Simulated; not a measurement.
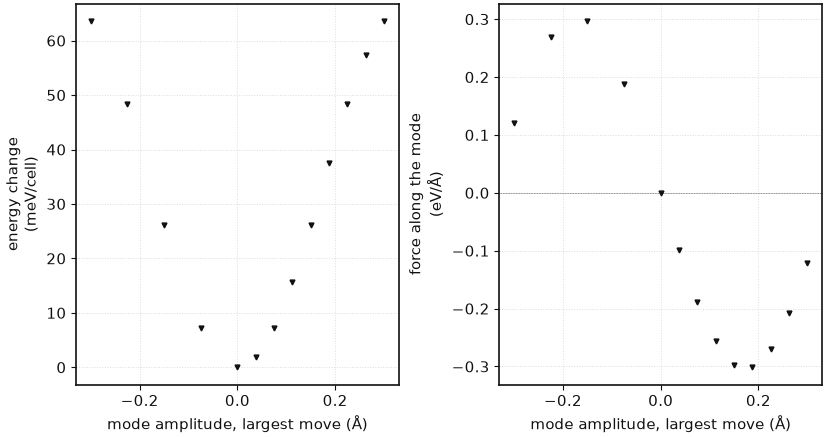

Caption: Energy change and force along the mode against mode amplitude for Ge, space group I4_1/amd (No. 141).

The points at mode amplitude −0.225, −0.075, 0.15 and 0.3 follow from computed ones by symmetry.

The energy rises on both sides of the starting structure, which is therefore the lowest of these points. The energy change is 63.6 meV/cell at mode amplitude −0.3000 Å and 63.6 meV/cell at 0.3000 Å; the lowest computed point is at mode amplitude 0.0000 Å (0.0 meV/cell), and no other minimum shows. The force along the mode goes from 0.1210 eV/Å at mode amplitude −0.3000 Å to −0.1210 eV/Å at 0.3000 Å, not monotonically, with a high of 0.2968 eV/Å at −0.1500 Å and a low of −0.3014 eV/Å at 0.1875 Å, and changes sign near 0.000 Å. The harmonic force constant k (E = k x²/2 near the start) is 2.7 eV/Å². The phonon wavenumber is 71.1 cm⁻¹.

Method: a normal mode of the cell frozen into a crystal at growing amplitude, by plane-wave density functional theory with PAW datasets, free energies less that of the undisturbed cell; scalar-relativistic. Level: PBEsol, no spin polarisation.

wave cutoff 420 eV; k mesh 24×24×24; occupations Gaussian; smearing width 0.15 eV; k shift (0, 0, 0) (mesh steps); start relaxed.

Starting cell:
```yaml
crystal:
  lattice:
    - [-2.56301, 2.56301, 1.39666]
    - [2.56301, -2.56301, 1.39666]
    - [2.56301, 2.56301, -1.39666]
  atoms:
    - { symbol: Ge, position: [0.25000, 0.75000, 0.50000] }
    - { symbol: Ge, position: [0.50000, 0.50000, 0.00000] }
```

Displacement pattern for amplitude 1 (x, y, z for each atom, in the order of the cell):
```tsv
atom	x	y	z
Ge1	0.00	0.00	-1.00
Ge2	0.00	0.00	1.00
```

Timing: 9 of the runs behind this (PBEsol single point; inputs of 2 atoms) needed 19 to 33 s of wall time each (median 30 s), on 2 threads of Intel Xeon Platinum 8488C (Sapphire Rapids). Launch command: `dft run input.yaml --threads 2 --pin off --max-ram 5120MiB --backend cpu --events-out ev --progress --plain --runs-dir out`. The hosts were shared, and the program was a development build.
